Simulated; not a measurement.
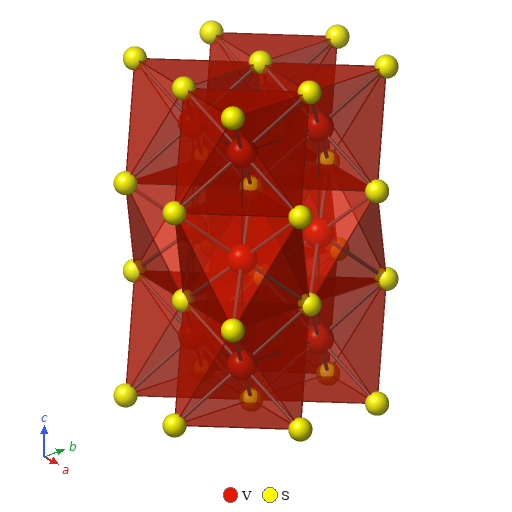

System: VS, space group P6_3/mmc (No. 194). The picture shows the cell.

Starting cell:
```xyz
4
Lattice="3.3400 0.0000 0.0000 -1.6700 2.8925 0.0000 0.0000 0.0000 5.7850" Properties=species:S:1:pos:R:3 pbc="T T T"
V     0.0000    0.0000    0.0000
V     0.0000    0.0000    2.8925
S     0.0000    1.9283    1.4463
S     1.6700    0.9642    4.3388
```

Input of one of the runs behind the figure:
```
crystal:
  lattice:
    - [3.3399979005, 0.0, 0.0]
    - [-1.6699989502, 2.8925230304, 0.0]
    - [0.0, 0.0, 5.785]
  atoms:
    - { symbol: V, position: [0.0, 0.0, 0.0], spin: 3.5 }
    - { symbol: V, position: [0.0, 0.0, 0.5], spin: 3.5 }
    - { symbol: S, position: [0.3333333333, 0.6666666667, 0.25] }
    - { symbol: S, position: [0.6666666667, 0.3333333333, 0.75] }
basis:
  ecutwfc: 500
kpoints:
  mp_grid: { grid: [12, 12, 8] }
hamiltonian:
  xc: r2scan
scf:
  occupations: { method: gaussian, width: 0.1 }
  lower_state_search: "off"
output:
  forces: true
  stress: true
  eigenvalues: true
  populations: true
magnetization:
  spin_polarized: true
```

Command:
```bash
dft run input.yaml --threads 1 --pin off --max-ram 2560MiB --backend cpu --events-out ev --progress --plain --runs-dir out
```

Method: several magnetic starts of one crystal ranked at fixed atoms, signs over the magnetic atoms (u up, d down); plane-wave DFT of a periodic cell. Level: r2SCAN.

cell charge 0 e; exact exchange fraction 0; dispersion correction none; potentials PAW default; wave cutoff 500 eV; k mesh 12x12x8; occupation rule Gaussian; occupation width 0.1 eV.

What does the calculation give for the energy above the lowest of each magnetic start? The cases: non-magnetic; parallel large.

Among these starts the lowest is parallel large; non-magnetic is 95.3 meV/atom higher.

```csv
magnetic start,energy above the lowest (meV/atom),largest site moment (μB),final order
non-magnetic,95.3,0.00,non-magnetic
parallel large,0.0,1.76,ferromagnetic
```

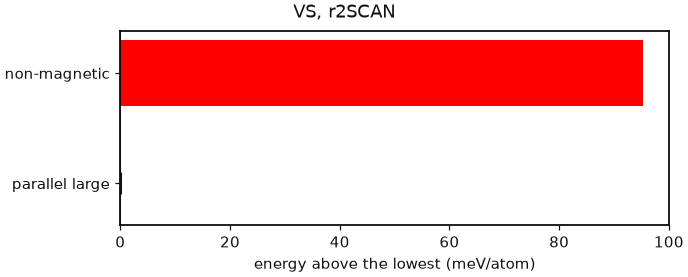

Limits of the calculation: not tested for a lower state; the state may not be the lowest.

Cost: of two timed runs behind this (r2SCAN single point; inputs of 4 atoms), the shorter needed 14 s of wall time and the longer 71 s, on one thread of Arm Neoverse V2. The hosts were shared with other jobs. The program was a development build.
